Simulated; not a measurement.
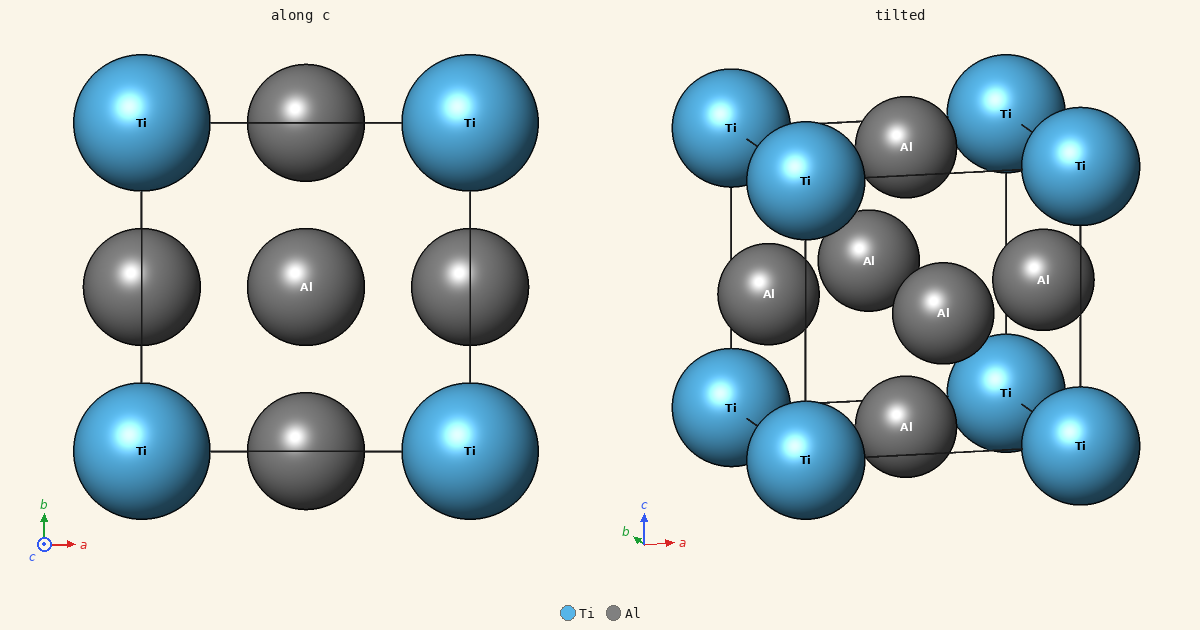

The image is a spheres-only drawing of a crystal, viewed along the c axis and slightly off an axis. Lines trace the edges of the simulation cell.

The input file of the run:
```yaml
crystal:
  lattice:
    - [3.95567125, 0.0, 0.0]
    - [0.0, 3.95567125, 0.0]
    - [0.0, 0.0, 3.95567125]
  atoms:
    - { symbol: Ti, position: [0.0, 0.0, 0.0] }
    - { symbol: Al, position: [0.5, 0.5, 0.0] }
    - { symbol: Al, position: [0.5, 0.0, 0.5] }
    - { symbol: Al, position: [0.0, 0.5, 0.5] }
basis:
  ecutwfc: 420
kpoints:
  mp_grid: { grid: [10, 10, 10] }
hamiltonian:
  xc: pbesol
scf:
  occupations: { method: gaussian, width: 0.1 }
output:
  forces: true
  stress: true
  eigenvalues: true
  populations: true
```
Run as:
```sh
dft run input.yaml --threads 1 --pin off --max-ram 2560MiB --backend cpu --events-out ev --progress --plain --runs-dir out
```

Run with DFT PBEsol, scalar-relativistic, plane waves, PAW and these settings: wavefunction cutoff 420 eV, a 10×10×10 k-point grid, Gaussian smearing of 0.1 eV, no spin polarisation.

**What is the electronic character?**

A metal: bands cross the Fermi level.

**State the hydrostatic pressure.**

The computed pressure is -0.6 GPa (stretched: it would shrink).

It derives from a structure listed in the Materials Project. Earlier steps of the study may have refined or changed the cell and positions. A calculation with the program used it as input.

The PBEsol single point behind this (4 atoms in its input) took 7.1 s of wall time on one thread of Intel Xeon Platinum 8259CL (Skylake/Cascade Lake), with a peak memory of 0.4 GiB. The host was shared, so the time is rough. The program was a development build.
